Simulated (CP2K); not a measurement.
## CdS: 6 runs along one coordinate

System: CdS (Fm-3m, 2 atoms in the cell).
Method: Kohn-Sham DFT of a periodic cell, r2SCAN, GTH-SCAN with UZH-TZVP basis, no spin polarisation (CP2K 2026.2).

The 6 runs differ only in the geometry, by an even scaling of the cell at fixed fractional positions. The structure derives from a Materials Project entry.

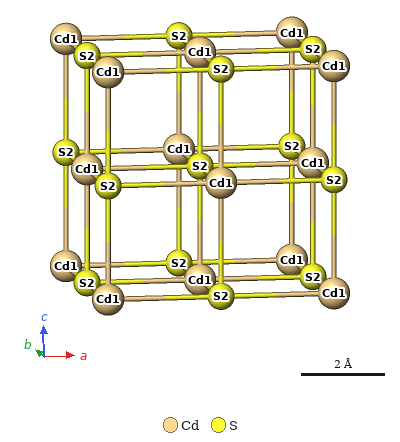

Figure 1. The structure of run 4 (ball-and-stick view of the cell 4 times as large as that of the calculation, set on its symmetry axes, seen slightly off an axis; atoms are numbered from 1 in the order of the input). An atom can appear more than once, as a periodic image.

**Input of run 4**
```
&GLOBAL
  PROJECT cds_eos
  RUN_TYPE ENERGY_FORCE
  PRINT_LEVEL LOW
&END GLOBAL
&FORCE_EVAL
  METHOD QS
  STRESS_TENSOR ANALYTICAL
  &DFT
    BASIS_SET_FILE_NAME BASIS_MOLOPT_UZH
    POTENTIAL_FILE_NAME POTENTIAL_UZH
    WFN_RESTART_FILE_NAME previous-RESTART.kp
    &MGRID
      CUTOFF 675
      REL_CUTOFF 60
      NGRIDS 5
    &END MGRID
    &QS
      METHOD GPW
      EPS_DEFAULT 1.0E-9
    &END QS
    &KPOINTS
      SCHEME MONKHORST-PACK 8 8 8
      GAMMA_CENTERED T
      SYMMETRY T
      SYMMETRY_BACKEND SPGLIB
    &END KPOINTS
    &SCF
      SCF_GUESS RESTART
      EPS_SCF 1.0E-6
      MAX_SCF 100
      ADDED_MOS 10
      CHOLESKY OFF
      EPS_EIGVAL 1.0E-7
      &DIAGONALIZATION ON
        ALGORITHM STANDARD
      &END DIAGONALIZATION
      &MIXING ON
        METHOD BROYDEN_MIXING
        ALPHA 0.4
        BETA 1.5
        NBUFFER 8
      &END MIXING
      &SMEAR ON
        METHOD FERMI_DIRAC
        ELECTRONIC_TEMPERATURE 116.05
      &END SMEAR
    &END SCF
    &XC
      &XC_FUNCTIONAL
        &MGGA_X_R2SCAN
        &END MGGA_X_R2SCAN
        &MGGA_C_R2SCAN
        &END MGGA_C_R2SCAN
      &END XC_FUNCTIONAL
    &END XC
    &PRINT
      &KPOINTS ON
      &END KPOINTS
      &MULLIKEN ON
      &END MULLIKEN
      &MO ON
        ENERGIES T
        OCCUPATION_NUMBERS T
        &EACH
          QS_SCF 0
        &END EACH
        ADD_LAST NUMERIC
      &END MO
    &END PRINT
  &END DFT
  &SUBSYS
    &CELL
      A 3.9194616840 0.0000000000 0.0000000000
      B 1.9597308420 3.3943533875 0.0000000000
      C 1.9597308420 1.1314511291 3.2002270641
      PERIODIC XYZ
    &END CELL
    &COORD
      Cd  0.0000000000 0.0000000000 0.0000000000
      S   3.9194616840 2.2629022583 1.6001135320
    &END COORD
    &KIND Cd
      BASIS_SET TZVP-MOLOPT-SCAN-GTH-q12
      POTENTIAL GTH-SCAN-q12
    &END KIND
    &KIND S
      BASIS_SET TZVP-MOLOPT-SCAN-GTH-q6
      POTENTIAL GTH-SCAN-q6
    &END KIND
    &PRINT
      &ATOMIC_COORDINATES ON
      &END ATOMIC_COORDINATES
      &CELL ON
      &END CELL
      &SYMMETRY ON
      &END SYMMETRY
    &END PRINT
  &END SUBSYS
  &PRINT
    &FORCES ON
    &END FORCES
    &STRESS_TENSOR ON
    &END STRESS_TENSOR
  &END PRINT
&END FORCE_EVAL
```

Command:
```bash
OMP_NUM_THREADS=1 cp2k.psmp -i cds_eos.inp -o cds_eos.out
```

Run 2 differs from it as follows:
```diff
-      A 3.9194616840 0.0000000000 0.0000000000
-      B 1.9597308420 3.3943533875 0.0000000000
-      C 1.9597308420 1.1314511291 3.2002270641
+      A 3.8410513246 0.0000000000 0.0000000000
+      B 1.9205256624 3.3264480244 0.0000000000
+      C 1.9205256624 1.1088160081 3.1362052738
-      S   3.9194616840 2.2629022583 1.6001135320
+      S   3.8410513247 2.2176320163 1.5681026369
```

**Results, with one run withheld**

```csv
run,volume per atom (Å³),"free energy per atom, from the lowest run given (meV)",pressure (GPa),gap on the mesh (eV)
1,19.618,9.20,3.42,0.67
2,20.036,?,?,?
3,20.453,0.00,−0.29,0.67
4,21.288,9.65,−3.30,0.67
5,21.705,19.93,−4.56,0.67
6,22.123,33.30,−5.68,0.66
```

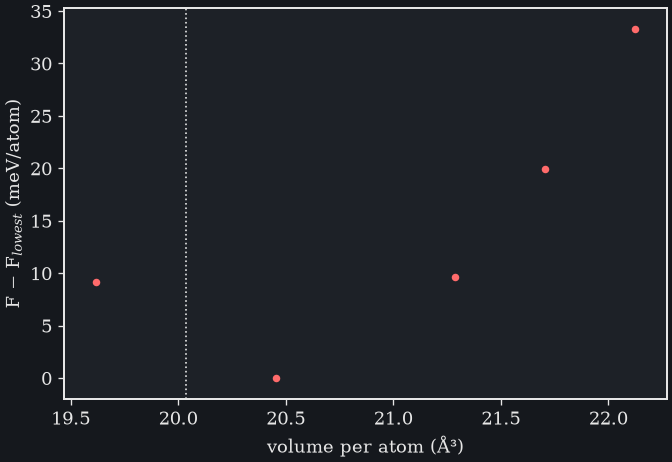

Figure 2. Free energy per atom of the runs given; the dotted line marks run 2.

Estimate the energy of run 2 from the others.

A cubic polynomial in V^(−2/3) (the Birch–Murnaghan form), fitted to the 5 runs given, misses them by at most 0.02 meV per atom. With x = V^(−2/3) − 0.13136 Å⁻², it reads F = 4.5729 − 3548.5 x + 6.6975e+05 x² + 5.5565e+06 x³ (meV per atom). At run 2 it gives 1.89 meV per atom, and the run itself gives 1.54. The slope of the fit gives a pressure −dF/dV of 1.71 GPa there, and the run prints 1.50 GPa. The two needn't agree exactly: the fit is approximate, and the printed stress carries an error of its own. The fit has its minimum at 20.403 Å³ per atom, where V d²F/dV² gives 89.2 GPa: the bulk modulus at this level, since symmetry fixes the shape and the positions.

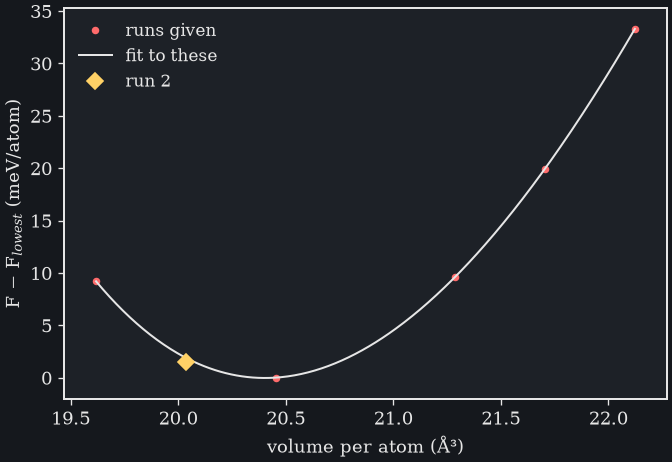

Figure 3. The fit and the withheld run.

**Some lines of the output (run 2)**
```
[...]
 MO| Band gap:            0.156955 a.u.          4.270951 eV
 MO| Band gap:            0.188234 a.u.          5.122100 eV
 MO| Band gap:            0.166138 a.u.          4.520843 eV
 MO| Band gap:            0.131256 a.u.          3.571656 eV
 MO| Band gap:            0.130751 a.u.          3.557921 eV
 MO| Band gap:            0.149127 a.u.          4.057949 eV
 MO| Band gap:            0.167525 a.u.          4.558594 eV
 MO| Band gap:            0.179122 a.u.          4.874163 eV
 MO| Band gap:            0.176981 a.u.          4.815887 eV
 MO| Band gap:            0.180574 a.u.          4.913681 eV
 MO| Band gap:            0.163057 a.u.          4.437020 eV
 MO| Band gap:            0.195735 a.u.          5.326230 eV
 MO| Band gap:            0.202513 a.u.          5.510657 eV
 MO| Band gap:            0.186765 a.u.          5.082145 eV
```

Run times: 6 timed runs behind this (r2SCAN single point; inputs of 2 atoms) needed 1.9 to 2.7 min of wall time each (median 2.3 min), on one thread of AMD EPYC 7R43 (Zen 3). The hosts were shared with other jobs.
